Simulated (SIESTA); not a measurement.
## TaSe2: 7 runs along one coordinate

System: TaSe2 (3 atoms in the cell).
Method: Kohn-Sham DFT of a periodic cell, PBEsol, PseudoDojo 0.4 standard, converted to PSML, no spin polarisation (SIESTA 5.4.2).

The 7 runs differ only in the geometry, by an even scaling of the cell at fixed fractional positions. The structure derives from a Materials Project entry.

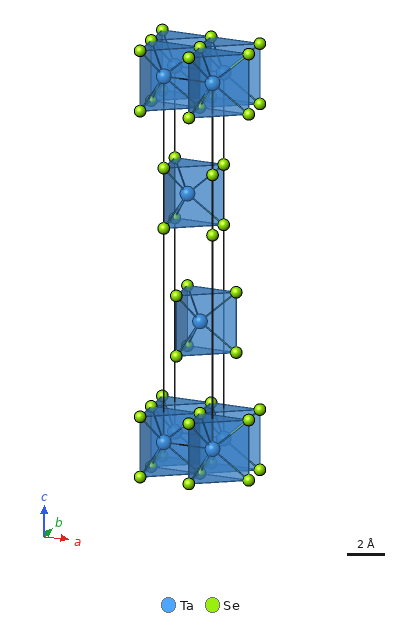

Figure 1. The structure of run 4 (polyhedral view of the cell 3 times as large as that of the calculation, set on its symmetry axes, seen slightly off an axis; polyhedra are completed across the faces of the cell). An atom can appear more than once, as a periodic image.

## Input of run 4
```
SystemName                      TaSe2
SystemLabel                     TaSe2
NumberOfSpecies                 2
NumberOfAtoms                   3
%block ChemicalSpeciesLabel
  1  73 Ta
  2  34 Se
%endblock ChemicalSpeciesLabel

LatticeConstant                 1.0 Ang
%block LatticeVectors
     1.7359040624     1.0022246777     6.7392678700
    -1.7359040624     1.0022246777     6.7392678700
     0.0000000000    -2.0044493554     6.7392678700
%endblock LatticeVectors
AtomicCoordinatesFormat         Fractional
%block AtomicCoordinatesAndAtomicSpecies
     0.9999379300     0.9999379300     0.9999379300  1  Ta
     0.5841710600     0.5841710600     0.5841710600  2  Se
     0.7488910100     0.7488910100     0.7488910100  2  Se
%endblock AtomicCoordinatesAndAtomicSpecies

%block kgrid.MonkhorstPack
    9   0   0  0.0
    0   9   0  0.0
    0   0   9  0.0
%endblock kgrid.MonkhorstPack
XC.Functional                   GGA
XC.Authors                      PBEsol
PAO.BasisSize                   DZP
PAO.EnergyShift                 0.003 Ry
Mesh.Cutoff                     800 Ry
OccupationFunction              FD
ElectronicTemperature           0.05 eV
MaxSCFIterations                120
SCF.MustConverge                false
SCF.Mixer.Method                Pulay
SCF.Mixer.Weight                0.25
SCF.Mixer.History               8
SCF.DM.Tolerance                5.0e-05
SCF.H.Tolerance                 1.0e-03 eV
WriteForces                     true
Charge.Mulliken                 end
%block PAO.Basis
  Ta 5
  n=5 0 2
    3.138 0.000
  n=6 0 2
    7.687 0.000
  n=5 1 2
    3.782 0.000
  n=6 1 1
    7.687
  n=5 2 2
    7.138 0.000
  Se 4
  n=4 0 2
    5.129 0.000
  n=4 1 2
    6.708 0.000
  n=3 2 2
    2.662 0.000
  n=4 2 1
    6.708
%endblock PAO.Basis
```

Command:
```bash
siesta < TaSe2.fdf > TaSe2.out 2>&1
```

Run 6 differs from it as follows:
```diff
-     1.7359040624     1.0022246777     6.7392678700
-    -1.7359040624     1.0022246777     6.7392678700
-     0.0000000000    -2.0044493554     6.7392678700
+     1.7587475250     1.0154133570     6.8279526174
+    -1.7587475250     1.0154133570     6.8279526174
+     0.0000000000    -2.0308267139     6.8279526174
```

## Results, with one run withheld

```csv
run,volume per atom (Å³),"free energy per atom, from the lowest run given (meV)",pressure (GPa)
1,22.043,26.62,7.10
2,22.512,10.14,4.23
3,22.981,1.53,1.71
4,23.449,0.00,−0.61
5,23.918,4.97,−2.72
6,24.387,?,?
7,24.856,31.56,−6.22
```

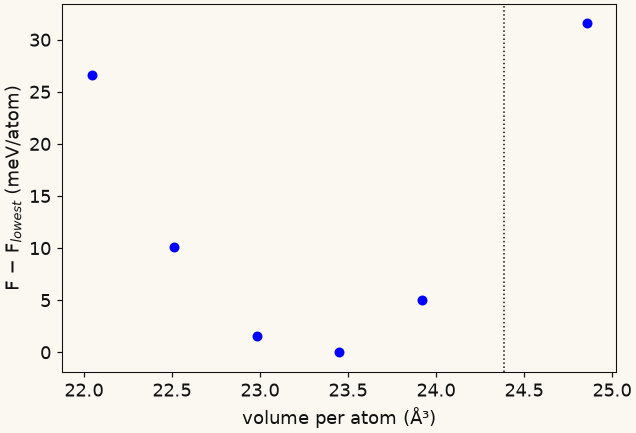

Figure 2. Free energy per atom of the runs given; the dotted line marks run 6.

Estimate the energy of run 6 from the others.

A cubic polynomial in V^(−2/3) (the Birch–Murnaghan form), fitted to the 6 runs given, misses them by at most 0.03 meV per atom. With x = V^(−2/3) − 0.12271 Å⁻², it reads F = −0.17741 + 465.67 x + 1.2226e+06 x² + 7.3795e+05 x³ (meV per atom). At run 6 it gives 15.64 meV per atom, and the run itself gives 15.72. The slope of the fit gives a pressure −dF/dV of −4.58 GPa there, and the run prints −4.57 GPa. The fit has its minimum at 23.318 Å³ per atom, where V d²F/dV² gives 112 GPa. Cell shape and fractional positions are held, so this is the stiffness under even scaling; the relaxed bulk modulus wasn't computed and can be far lower in a crystal of layers, chains or molecules like this one.

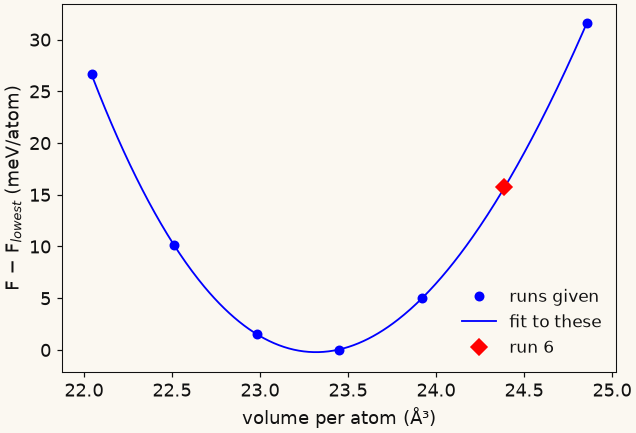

Figure 3. The fit and the withheld run.

## Some lines of the output (run 6)
```
[...]
outcell: Cell volume (Ang**3)        :     73.1624
stepf: Fermi-Dirac step function
siesta: Etot    =     -8356.249658
siesta: FreeEng =     -8356.268315
        iscf     Eharris(eV)        E_KS(eV)     FreeEng(eV)     dDmax    Ef(eV) dHmax(eV)
siesta: E_KS(eV) =            -8362.8175
siesta: E_KS - E_eggbox =     -8362.8175
siesta: Etot    =     -8362.817500
siesta: FreeEng =     -8362.839448
siesta:         Fermi =      -4.991586
siesta: Cell volume =         73.162430 Ang**3
    Orbital volume contribution        =           2.629400 eV
```

Notes: Points of doubt noted for this run: mulliken charges of long orbitals. Spin–orbit coupling is left out, which matters for Ta. With a small basis of atomic orbitals these values can differ much from converged plane-wave results.

Cost: 7 timed runs behind this (PBEsol single point; inputs of 3 atoms) took 3.6 to 3.9 min of wall time each (median 3.7 min), on one thread of Intel Xeon 6975P-C (Granite Rapids). Launch command of the longest: `siesta TaSe2.fdf > TaSe2.out 2>&1`. The hosts were shared, so the times are rough.
